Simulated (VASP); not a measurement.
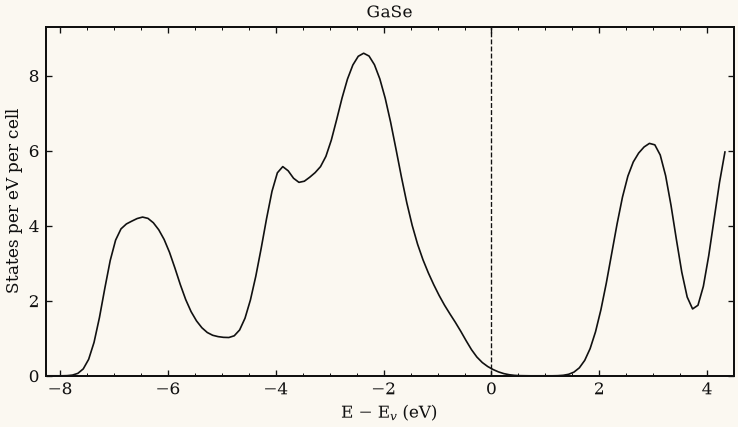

Density of states. Energies are counted from the top of the valence band. The DOS curve is built from the levels of the k mesh with Gaussians 0.55 eV wide, which also blur the band edges; ripples of that width can come from the mesh.

System: GaSe, space group P6_3/mmc (No. 194), 8 atoms in the cell; a = 3.771 Å, c = 15.967 Å (hexagonal axes).

Computed with VASP 6.6.1: TB-mBJ, VASP PAW PBE potentials, release 64 (Ga_d, Se), no spin polarisation, no spin-orbit coupling, 12×12×2 k mesh, 520 eV cutoff.

Question: Metal or insulator, going by the density of states?

Answer: There is a gap; over the k points computed it is 1.85 eV (direct to within 0.02 eV).

Question: Where is the tallest peak of the filled states in the window?

Answer: Within the window shown, the tallest peak of the filled states lies 2.4 eV under the valence-band top, at about 8.6 states per eV and cell.

The PAW data sets were made with another functional. Spin-orbit coupling is left out, which matters for Se. This is a model potential built to give gaps, with no total energy. The cell was derived from a database entry in an earlier step, so it needn't be the measured one.

Timing: the TB-mBJ band structure behind this (8 atoms in its input) took 8.1 min on 4 MPI ranks of Intel Xeon Platinum 8375C (Ice Lake). Launch command: `mpirun -np 4 vasp_std > vasp.out`. The host was shared, so the time is rough.
